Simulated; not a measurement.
System: CsI, space group Fm-3m (No. 225).

Input file:
```
crystal:
  lattice:
    - [0.0, 3.5937223013, 3.5937223013]
    - [3.5937223013, 0.0, 3.5937223013]
    - [3.5937223013, 3.5937223013, 0.0]
  atoms:
    - { symbol: Cs, position: [0.0, 0.0, 0.0] }
    - { symbol: I, position: [0.5, 0.5, 0.5] }
basis:
  ecutwfc: 420
kpoints:
  mp_grid: { grid: [6, 6, 6] }
hamiltonian:
  xc: pbesol
scf:
  occupations: { method: fixed }
output:
  eigenvalues: true
phonons:
  method: dfpt
  dielectric: true
  rigid_motions: translations
  eigenvectors: true
```

How it was computed, with an electronic-structure code: optical phonons of an insulator on the approach to the zone centre along x, y and z with the field of polar modes, imaginary frequencies are negative; plane waves with PAW datasets. Level: PBEsol, no spin polarisation.

- wave cutoff: 420 eV
- k mesh: 6×6×6
- occupations: fixed
- pressure: 3 GPa

Predict the polar optical modes, transverse and longitudinal, approaching the zone centre along x.

The transverse (TO, twofold) lines lie at 92.5 and the longitudinal (LO) ones at 110.3 cm⁻¹, the same along x, y and z by the cubic symmetry.

```tsv
at	frequency (cm⁻¹)	degeneracy	dipole strength ((D/Å)²/amu)
x	92.5	2	1.03
x	110.3	1	0.513
```

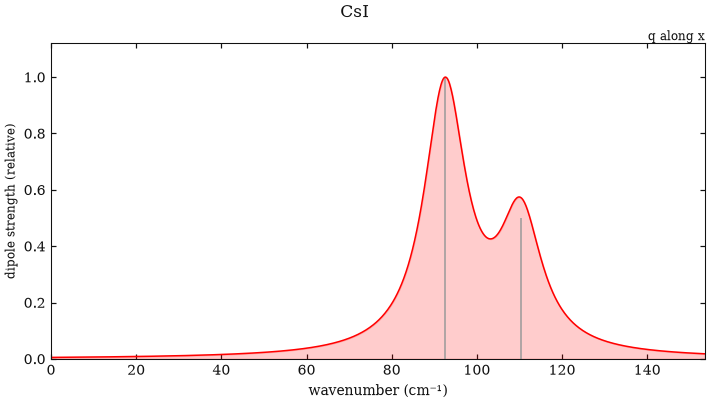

Lines are broadened by Lorentzians of 12 cm⁻¹ full width; the spectrum is scaled to its strongest line.

The PBEsol phonon run behind this took 55 s (wall time) on one thread (processor not recorded). The program was a development build.
